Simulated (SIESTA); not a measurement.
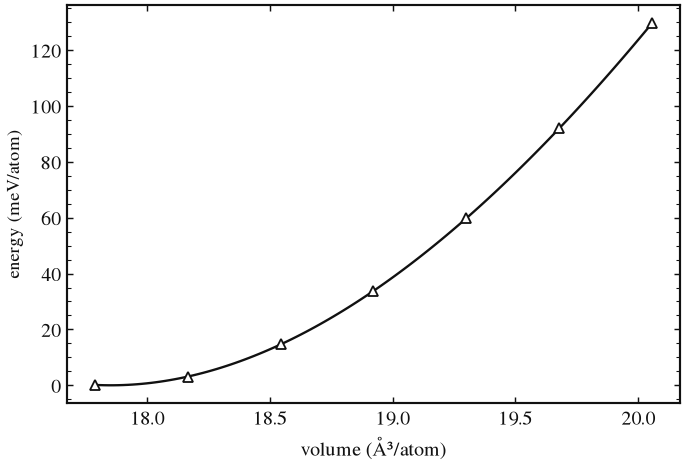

The figure shows the energy against volume.

Method: DFT in numerical atomic orbitals with pseudopotentials, no spin polarisation; energies at scaled volumes of the given cell, shape and fractions fixed, counted from the fit's minimum, third-order Birch-Murnaghan fit (SIESTA 5.4.2). Level: LDA.

Question: For which of these solids was it computed?
A. Nb, Fm-3m (No. 225)
B. TiTe₂, P-3m1 (No. 164)
C. ZrS₂, P-3m1 (No. 164)

Answer: A, Nb: energy from 0 meV/atom to 130 meV/atom, V0 17.85 Å³/atom, B0 186 GPa. The others give: ZrS₂, energy from 0.05 meV/atom to 61.52 meV/atom, V0 22.87 Å³/atom, B0 99 GPa; TiTe₂, energy from 0.14 meV/atom to 60.49 meV/atom, V0 25.56 Å³/atom, B0 76.3 GPa.

For Nb, limits of the calculation: the fit and the printed pressures may not fully agree, or the minimum may lie near the end of the range; mulliken charges of long orbitals.

For TiTe₂, limits of the calculation: mulliken charges of long orbitals; the atomic fractions, and in a volume scan the shape, are frozen while scaling, which makes layered, chain and framework solids too stiff.

For ZrS₂, limits of the calculation: mulliken charges of long orbitals; the atomic fractions, and in a volume scan the shape, are frozen while scaling, which makes layered, chain and framework solids too stiff.

Time and hardware: 3 timed runs behind this (LDA equation of state) took 4.9 to 7.6 min of wall time each, on one thread of Arm Neoverse V2. The hosts were shared with other jobs, which can slow a run.
